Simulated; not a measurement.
# LaSi2Pt2: what the fields show

```xyz
10
Lattice="4.3171 0.0000 0.0000 0.0000 4.3171 0.0000 0.0000 0.0000 9.8970" Properties=species:S:1:pos:R:3 pbc="T T T"
Si    0.0000    0.0000    3.7114
Si    2.1586    2.1586    8.6599
Si    0.0000    0.0000    6.1856
Si    2.1586    2.1586    1.2371
Pt    0.0000    2.1586    2.4743
Pt    2.1586    0.0000    7.4228
Pt    2.1586    0.0000    2.4743
Pt    0.0000    2.1586    7.4228
La    0.0000    0.0000    0.0000
La    2.1586    2.1586    4.9485
```

Space group I4/mmm; computed without spin polarisation.

All numbers below come from DFT, PAW plane waves, r2SCAN.

In a PAW calculation such maps are meaningful between the atoms, not at the nuclei.

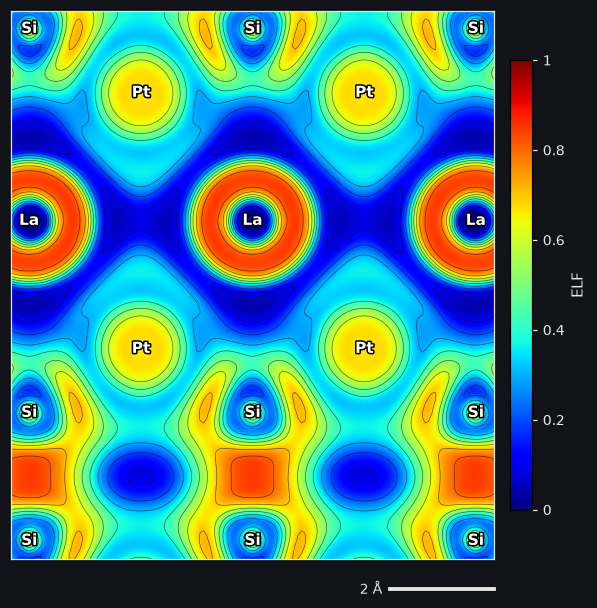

Figure 1. Electron localisation function on the (010) plane of the conventional cell.

Describe what can be read from this map.

Atoms in the plane: Si, Pt and La. Si–Si (2.47 Å): the ELF peaks at about 0.85 between the atoms. Si–Pt (2.49 Å): the ELF peaks at about 0.70 in the valence shell of Si, 0.9 Å from its nucleus, and drops to about 0.35 between the two atoms. La–Pt (3.28 Å): the ELF is about 0.15 at the midpoint (no shared electron pair shows on this line). La–Si (3.71 Å): the ELF is about 0.05 at the midpoint (no shared electron pair shows on this line). The features right at Pt and La lie inside the PAW spheres, where the map follows smoothed inner orbitals and isn't to be read closely.

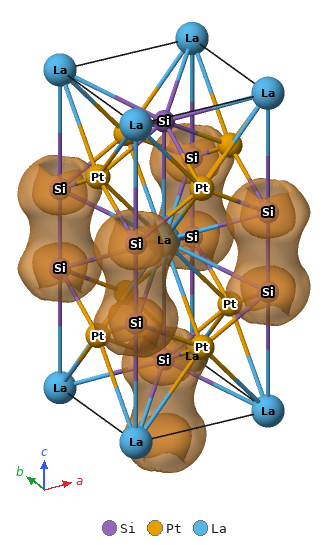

Figure 2. Isosurface of the ELF at 0.6 (orange), seen at an oblique angle. Core shells and regions of very low density are left out. Sticks mark near contacts.

What do the ELF domains correspond to?

The surface consists of two regions between bonded Si–Si atoms, counted in one cell of 10 atoms. Regions shared between cells count once.

Does the calculation give a band gap?

It has no gap at the Fermi level at this level of theory.

Which way does charge flow, and how much by Bader's partition?

Electrons move from La towards Pt. Bader charges: Si +0.41, Pt −1.23 and La +1.63 e.

Time and hardware: the run behind this (5 atoms in its input) took 2 min of wall time on one thread of Intel Xeon Platinum 8375C (Ice Lake), with a peak memory of 1.2 GiB. Launch command: `dft run input.yaml --threads 1 --pin off --max-ram 2560MiB --backend cpu --events-out ev --progress --plain --runs-dir out`. The host was shared, so the time is rough. The program was a development build.
